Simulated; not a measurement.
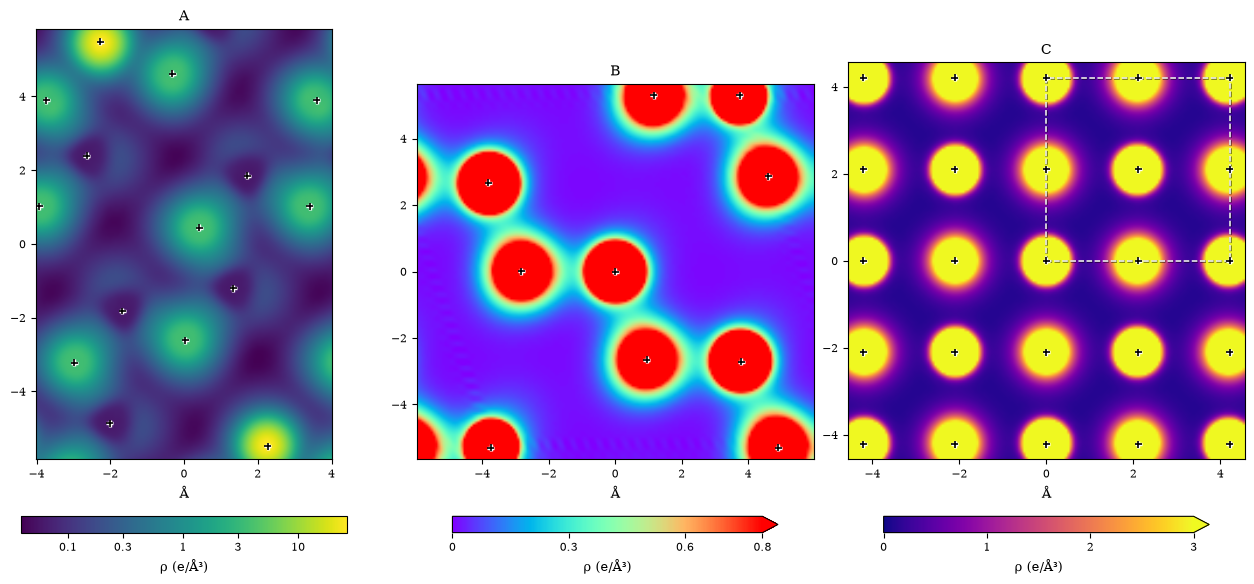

The valence charge density (pseudo) of 3 systems, each on a plane through atoms (crosses mark nuclei in the plane).

Computed with DFT PBEsol, scalar-relativistic, plane waves, PAW.

System 1: MgO, the (001) plane of the conventional cell. Space group Fm-3m; a structure from a database of computed crystals, not necessarily the ambient phase.

```cif
data_structure
_symmetry_space_group_name_H-M 'P 1'
_symmetry_Int_Tables_number 1
_cell_length_a 4.2140
_cell_length_b 4.2140
_cell_length_c 4.2140
_cell_angle_alpha 90.000
_cell_angle_beta 90.000
_cell_angle_gamma 90.000
_cell_volume 74.83
loop_
_atom_site_label
_atom_site_type_symbol
_atom_site_fract_x
_atom_site_fract_y
_atom_site_fract_z
_atom_site_occupancy
Mg1 Mg 0.00000 0.00000 0.00000 1
Mg2 Mg 0.50000 0.50000 0.00000 1
Mg3 Mg 0.50000 0.00000 0.50000 1
Mg4 Mg 0.00000 0.50000 0.50000 1
O1 O 0.50000 0.00000 0.00000 1
O2 O 0.00000 0.50000 0.00000 1
O3 O 0.00000 0.00000 0.50000 1
O4 O 0.50000 0.50000 0.50000 1
```

System 2: Al17CdN18 (cell with a defect), the (11̄0) plane of the calculation cell. Spin-polarised.

```
Cd Al N
1.0
     4.67067    2.69661   -4.98365
     0.00000   -5.39323   -4.98365
    -4.67067    2.69661   -4.98365
Cd Al N
1 17 18
Direct
  0.05521 0.38854 0.05521
  0.05616 0.05341 0.39074
  0.39074 0.38949 0.72008
  0.72008 0.38949 0.39074
  0.39074 0.05341 0.05616
  0.05616 0.72408 0.72008
  0.38966 0.72299 0.38966
  0.72407 0.05740 0.72407
  0.72008 0.72408 0.05616
  0.77330 0.10663 0.11246
  0.77844 0.77904 0.44571
  0.11246 0.10663 0.77330
  0.44571 0.11178 0.44571
  0.11223 0.78334 0.11223
  0.77330 0.44579 0.77330
  0.11223 0.44556 0.45000
  0.44571 0.77904 0.77844
  0.45000 0.44556 0.11223
  0.91038 0.24371 0.91038
  0.92792 0.93028 0.26334
  0.26334 0.26126 0.59694
  0.59694 0.26126 0.26334
  0.26334 0.93028 0.92792
  0.92792 0.59667 0.59694
  0.26171 0.59505 0.26171
  0.59575 0.92909 0.59575
  0.59694 0.59667 0.92792
  0.97624 0.30957 0.35040
  0.98443 0.98119 0.64786
  0.35040 0.30957 0.97624
  0.64786 0.31777 0.64786
  0.31776 0.98428 0.31776
  0.97624 0.68373 0.97624
  0.31776 0.65109 0.65094
  0.64786 0.98119 0.98443
  0.65094 0.65109 0.31776
```

System 3: Cd15CuTe16 (cell with a defect), the (001) plane of the calculation cell. Spin-polarised.

```cif
data_structure
_symmetry_space_group_name_H-M 'P 1'
_symmetry_Int_Tables_number 1
_cell_length_a 11.2429
_cell_length_b 11.2429
_cell_length_c 11.2429
_cell_angle_alpha 109.471
_cell_angle_beta 109.471
_cell_angle_gamma 109.471
_cell_volume 1093.99
loop_
_atom_site_label
_atom_site_type_symbol
_atom_site_fract_x
_atom_site_fract_y
_atom_site_fract_z
_atom_site_occupancy
Cu1 Cu 0.25000 0.25000 0.50000 1
Cd1 Cd 0.49463 0.25000 0.25185 1
Cd2 Cd 0.75000 0.25000 0.00000 1
Cd3 Cd 0.00185 0.49463 0.50000 1
Cd4 Cd 0.25000 0.49463 0.25185 1
Cd5 Cd 0.00185 0.25000 0.74463 1
Cd6 Cd 0.75000 0.75000 0.50000 1
Cd7 Cd 0.49815 0.49815 0.99278 1
Cd8 Cd 0.74278 0.49815 0.74815 1
Cd9 Cd 0.00537 0.75722 0.25537 1
Cd10 Cd 0.49463 0.00185 0.50000 1
Cd11 Cd 0.25000 0.75000 0.00000 1
Cd12 Cd 0.75722 0.00537 0.25537 1
Cd13 Cd 0.49815 0.74278 0.74815 1
Cd14 Cd 0.00537 0.00537 0.00722 1
Cd15 Cd 0.25000 0.00185 0.74463 1
Te1 Te 0.25000 0.01994 0.50000 1
Te2 Te 0.50213 0.00100 0.25100 1
Te3 Te 0.74887 0.99787 0.99887 1
Te4 Te 0.01994 0.25000 0.50000 1
Te5 Te 0.25000 0.25000 0.26994 1
Te6 Te 0.00100 0.00100 0.75213 1
Te7 Te 0.75113 0.49900 0.50000 1
Te8 Te 0.49900 0.25000 0.00113 1
Te9 Te 0.75113 0.25000 0.74900 1
Te10 Te 0.00100 0.50213 0.25100 1
Te11 Te 0.49900 0.75113 0.50000 1
Te12 Te 0.25000 0.49900 0.00113 1
Te13 Te 0.74887 0.74887 0.24787 1
Te14 Te 0.48006 0.48006 0.73006 1
Te15 Te 0.99787 0.74887 0.99887 1
Te16 Te 0.25000 0.75113 0.74900 1
```

Q: Which map belongs to which system?

A: Panel A is system 2, Al17CdN18: the plane holds Cd, Al and N. Al–N (1.86 Å): the density is about 0.72 e/Å³ at the midpoint. Panel B is system 3, Cd15CuTe16: the plane holds Cu, Cd and Te. Cu–Te (2.59 Å): ρ is about 0.43 e/Å³ halfway. Panel C is system 1, MgO: the plane holds Mg and O. Mg–O (2.11 Å): the density is about 0.34 e/Å³ at the midpoint.

Wall time of the runs: PBEsol cell relaxation (2 atoms), 1.6 s; PBEsol relaxation (2 runs, 32 to 36 atoms), 53 s to 5 min each. They ran on 8 threads of Arm Neoverse N1 or Arm Neoverse V1. Launch command: `dft run input.yaml --threads 8 --pin off --max-ram 16384MiB --backend cpu --events-out ev --progress --plain --runs-dir out`. This isn't a like-for-like benchmark. The hosts were shared, so the times are rough. The program was a development build.
